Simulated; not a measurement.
# TiO2 (P1): notebook, part 2 of 2

Earlier steps stand in the parts before.

### Step 3. Relaxation of cell and atoms, RPBE+D3(BJ)

Input file input.yaml:

```yaml
crystal:
  lattice:
    - [2.9682645463, 0.0, 0.0]
    - [0.0002080834, 4.7076067549, 0.0]
    - [1.4835696211, 0.242353462, 7.0834647979]
  atoms:
    - { symbol: Ti, position: [0.00337187, 0.00038881, 0.00070319] }
    - { symbol: Ti, position: [0.34464021, 0.48025965, 0.31695987] }
    - { symbol: Ti, position: [0.66170814, 0.52047436, 0.68449636] }
    - { symbol: O, position: [0.44003816, 0.18543769, 0.1285388] }
    - { symbol: O, position: [0.77792634, 0.29772875, 0.45187807] }
    - { symbol: O, position: [0.10123624, 0.30895342, 0.80624322] }
    - { symbol: O, position: [0.90649721, 0.69183699, 0.19517157] }
    - { symbol: O, position: [0.22940715, 0.70300728, 0.54951473] }
    - { symbol: O, position: [0.56802567, 0.81530006, 0.87282718] }
hamiltonian:
  xc: rpbe
  pseudopotentials: { kind: paw }
  dispersion: d3bj
kpoints:
  mp_grid: { grid: [7, 5, 3] }
scf:
  occupations: { method: fermi_dirac, width: 0.05 }
output:
  forces: true
  stress: true
  eigenvalues: true
relax:
  f_tol: 0.01
  max_steps: 40
  cell: { stress_tol: 0.05 }
```

Potentials or basis: built-in PAW.

Launch:

```bash
dft run input.yaml --threads 4 --pin off --max-ram 11264MiB --backend cpu --events-out ev --progress --plain --runs-dir out
```

Output:

```text
Warning: RAYON_NUM_THREADS=4 ignored (pool sized by the plan → 4); use --threads N
Engine: dft, aarch64-unknown-linux-gnu
Pseudopotentials: kind: paw
Pseudopotential: Ti, paw, valence charge 12, recommended cutoff 420 eV (normal), Ti.paw
Pseudopotential: O, paw, valence charge 6, recommended cutoff 420 eV (normal), O.paw
Functional definition: RPBE
  parameter kappa = 0.804
  parameter beta = 0.06672455060314922
  exchange = rpbe_x(kappa = kappa, mu = beta*pi^2/3)
  correlation = pbe_c(beta = beta)
Crystal: 9 atoms, lattice volume = 98.980 Å³
Basis set: ecut = 420 eV, 1911 PW (Γ), exchange–correlation on 40×64×100 points (8 copies of the dense FFT grid, shifted against one another)
Bands: 45, of which v1, the nominal top of the filled ones, is band 36 counted from 1 (35 counted from 0)
Symmetry: 1 space group operations
Space group: P1 (ITA 1), of the structure as read, at distance tolerance 4.6e-5 Å
k-points: 53 of 105 (time reversal used)
Non-local potential: Ti, projectors of the file, l = 0: 3, l = 1: 2, l = 2: 3, l = 3: 1
Non-local potential: O, projectors of the file, l = 0: 2, l = 1: 2, l = 2: 1
PAW form: soft (Blöchl's): semilocal exchange-correlation on the pseudo side does not see the compensation charge
PAW frozen core: Ti, regenerated for the run's functional, and the local potential with it (the file was generated under x = pbe(κ = 0.804, μ = 0.2195149727645171), c = pbe(β = 0.06672455060314922))
PAW frozen core: O, regenerated for the run's functional, and the local potential with it (the file was generated under x = pbe(κ = 0.804, μ = 0.2195149727645171), c = pbe(β = 0.06672455060314922))
PAW one-centre angular grid: Ti, 590 points (default); XC on 64 Gauss nodes
PAW one-centre angular grid: O, 110 points (default); XC on 64 Gauss nodes
[... 219 lines left out ...]
  atom   3  Ti     0.00000416    -0.00059747    -0.00607986
  atom   4  O     -0.00000610    -0.00230496    -0.00344583
  atom   5  O     -0.00000654     0.00006638    -0.00063413
  atom   6  O     -0.00002663    -0.00198369     0.00381982
  atom   7  O      0.00000386     0.00197772    -0.00380783
  atom   8  O      0.00000935    -0.00006217     0.00060533
  atom   9  O     -0.00000616     0.00231446     0.00345875
  max |Σ_I F_I| component: 2.31e-7 eV/Å
--- Stress (GPa, compression-positive) ---
       -0.020654      -0.000201       0.000014
       -0.000201      -0.036643      -0.003795
        0.000014      -0.003795      -0.005465
  P = ⅓ Tr σ = -0.0209 GPa (-0.209 kbar)
--- Band table (eV; the first three rows and the last of 53) ---
  k-point 0: bands = ["-47.4656", "-47.3381", "-47.2943", "-23.7598", "-23.7256", "-23.6827", "-23.5248", "-23.5007", "-23.4764", "-23.3879", "-23.3737", "-23.3074", "-8.9912", "-7.9256", "-7.9080", "-7.2573", "-7.2569", "-6.9018", "4.0036", "4.2360", "4.7839", "4.8256", "5.4881", "5.5458", "5.7723", "5.8999", "6.0753", "6.5558", "6.8335", "7.4989", "7.5187", "8.1150", "8.7468", "8.9006", "9.0542", "9.0710", "11.6611", "11.9749", "12.1214", "12.1522", "12.4967", "12.5356", "12.8809", "13.1973", "14.0876"]
  k-point 1: bands = ["-47.4655", "-47.3384", "-47.2940", "-23.7907", "-23.7122", "-23.6418", "-23.5515", "-23.5012", "-23.4578", "-23.4034", "-23.3722", "-23.3083", "-8.8165", "-8.3348", "-7.8592", "-7.2211", "-7.0335", "-6.9651", "3.8969", "4.2926", "4.4640", "4.9415", "5.5141", "5.5260", "5.5311", "5.8492", "6.5446", "6.7087", "7.3869", "7.4660", "7.8190", "8.1088", "8.4134", "8.4398", "8.7718", "9.0323", "11.7082", "11.9878", "12.1153", "12.2777", "12.4179", "12.4402", "12.7703", "13.3804", "13.9850"]
  k-point 2: bands = ["-47.4653", "-47.3382", "-47.2943", "-23.7842", "-23.7117", "-23.6686", "-23.5353", "-23.5002", "-23.4683", "-23.3927", "-23.3736", "-23.3078", "-8.8631", "-7.9754", "-7.9200", "-7.3094", "-7.1884", "-7.0139", "4.0464", "4.2949", "4.6313", "4.8000", "5.4859", "5.5250", "5.8313", "5.8822", "6.1454", "6.8654", "7.2288", "7.5150", "7.6967", "7.8898", "8.5227", "8.6318", "8.7022", "8.9532", "11.6944", "11.9878", "12.0586", "12.1976", "12.5368", "12.7207", "12.8219", "13.2223", "13.9790"]
  k-point 52: bands = ["-47.4206", "-47.2771", "-47.2672", "-23.9889", "-23.8709", "-23.8614", "-23.6143", "-23.5866", "-23.4960", "-23.4566", "-23.4227", "-23.4202", "-7.8899", "-7.8494", "-7.5335", "-7.4359", "-7.2061", "-7.1274", "4.3967", "4.4949", "4.9135", "5.0280", "5.3022", "5.5491", "5.6518", "6.0567", "6.1890", "6.8374", "6.9191", "7.1335", "7.4443", "7.6253", "7.7436", "7.9426", "8.1224", "8.4037", "11.7784", "11.9724", "12.6123", "12.7583", "12.8832", "12.9928", "13.0930", "13.3400", "13.4668"]
--- Relaxed structure (12 steps of the walk, 11 accepted, 2 SCFs on fresh bases) ---
  F+E_penalty+E_count = -10948.18700570 eV   max|allowed force component| = 6.092e-3 eV/Å   (the final SCF, on the basis selected at the relaxed cell)
  cell:  # Å, volume = 91.9524 Å³
    - [2.9234920760578587, -5.695185206563246e-5, 0.00011805354259307677]
    - [0.00011462025781867586, 4.446923810504793, -0.09563684490102554]
    - [1.4614689457542305, 0.08500138542289257, 7.071195791563183]
  atoms:
    - { symbol: Ti, position: [0.0036427042657575606, 0.0003763244446918033, 0.0007036146557591225] }
    - { symbol: Ti, position: [0.3437596557644577, 0.5075444586244497, 0.3204937311815461] }
    - { symbol: Ti, position: [0.6635444721364014, 0.49320833015953675, 0.6809135498864525] }
    - { symbol: O, position: [0.448989871428563, 0.22754581101431479, 0.1100191005102408] }
    - { symbol: O, position: [0.7849479241503667, 0.28454583998362587, 0.4381125580744406] }
    - { symbol: O, position: [0.11208670227153739, 0.26226027427722814, 0.7838382663101788] }
    - { symbol: O, position: [0.8952167796486563, 0.7384923507305612, 0.21756899368372523] }
    - { symbol: O, position: [0.2223544202477432, 0.7162068769546182, 0.5632949658543166] }
    - { symbol: O, position: [0.5583084600865174, 0.7732067438109742, 0.8913882098433407] }
```

It took 1.8 min on 4 threads of Arm Neoverse V1, shared host; peak memory 0.52 GiB.

What came out:

| Property | Result |
| --- | --- |
| Free energy | -10948.1870 eV |
| Relaxed volume | 10.22 Å³/atom |
| Relaxed cell | a = 2.923 Å, b = 4.448 Å, c = 7.221 Å, α = 90.53°, β = 78.32°, γ = 90.00° |
| Space group after relaxing (to 0.05 Å) | C2/m (No. 12) |
| Energy gained by relaxing | 22.0 meV/atom |
| Ionic steps | 13 |
| Pressure after relaxing | 0.0 GPa |
| Largest force after relaxing | 0.006 eV/Å |
| Band gap on the k mesh | 2.55 eV, indirect (least direct gap 2.59 eV) |

Forces in eV/Å, atoms in the order of the input:
```
Ti   0.000  0.000  0.000
Ti   0.000  0.001  0.006
Ti   0.000 -0.001 -0.006
O    0.000 -0.002 -0.003
O    0.000  0.000 -0.001
O    0.000 -0.002  0.004
O    0.000  0.002 -0.004
O    0.000  0.000  0.001
O    0.000  0.002  0.003
```

The path:
| step | energy change (eV) | largest force (eV/Å) | volume (Å³) |
| --- | --- | --- | --- |
| 1 | 0.0000 | 0.2701 | 98.98 |
| 2 | -0.1515 | 0.4311 | 94.86 |
| 3 | -0.1751 | 0.0830 | 93.73 |
| 4 | -0.1798 | 0.0531 | 93.53 |
| 5 | -0.1848 | 0.1027 | 93.33 |
| 6 | -0.2022 | 0.0860 | 92.73 |
| 7 | -0.2109 | 0.0378 | 92.43 |
| 8 | -0.2123 | 0.0085 | 92.27 |
| 9 | -0.2123 | 0.0019 | 92.26 |
| 10 | -0.1971 | 0.0020 | 92.26 |
| 11 | -0.1987 | 0.0075 | 91.99 |
| 12 | -0.1989 | 0.0061 | 91.95 |
| 13 | -0.1977 | 0.0061 | 91.95 |

Final structure:
```yaml
crystal:
  lattice:
    - [2.92349, -0.00006, 0.00012]
    - [0.00011, 4.44692, -0.09564]
    - [1.46147, 0.08500, 7.07120]
  atoms:
    - { symbol: Ti, position: [0.00364, 0.00038, 0.00070] }
    - { symbol: Ti, position: [0.34376, 0.50754, 0.32049] }
    - { symbol: Ti, position: [0.66354, 0.49321, 0.68091] }
    - { symbol: O, position: [0.44899, 0.22755, 0.11002] }
    - { symbol: O, position: [0.78495, 0.28455, 0.43811] }
    - { symbol: O, position: [0.11209, 0.26226, 0.78384] }
    - { symbol: O, position: [0.89522, 0.73849, 0.21757] }
    - { symbol: O, position: [0.22235, 0.71621, 0.56329] }
    - { symbol: O, position: [0.55831, 0.77321, 0.89139] }
```

Levels at points of the mesh, in eV from the valence-band top:
```csv
k point,band 34,band 35,band 36,band 37,band 38,band 39
"(0.00, 0.00, 0.00)",-0.17,-0.02,0.00,2.59,2.90,3.05
```

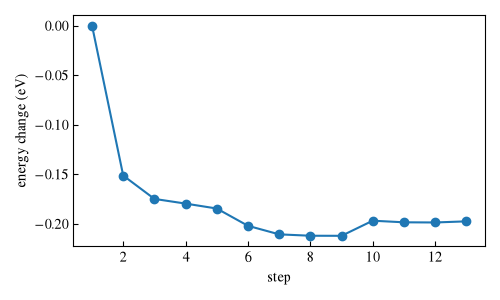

Energy along the run.

Caveat: odd divisions of the mesh miss points on the zone boundary, where band edges often lie, so the gap on the mesh can be too wide; the plane-wave basis is chosen anew once the cell has moved, so the energies of steps on either side of that aren't comparable; the pressure holds a Pulay correction of +0.7 GPa for the finite cutoff; the PAW data sets come from PBE, with cores solved anew for the run's functional, which leaves a small shift of forces and pressure. A k mesh can miss the band edges.
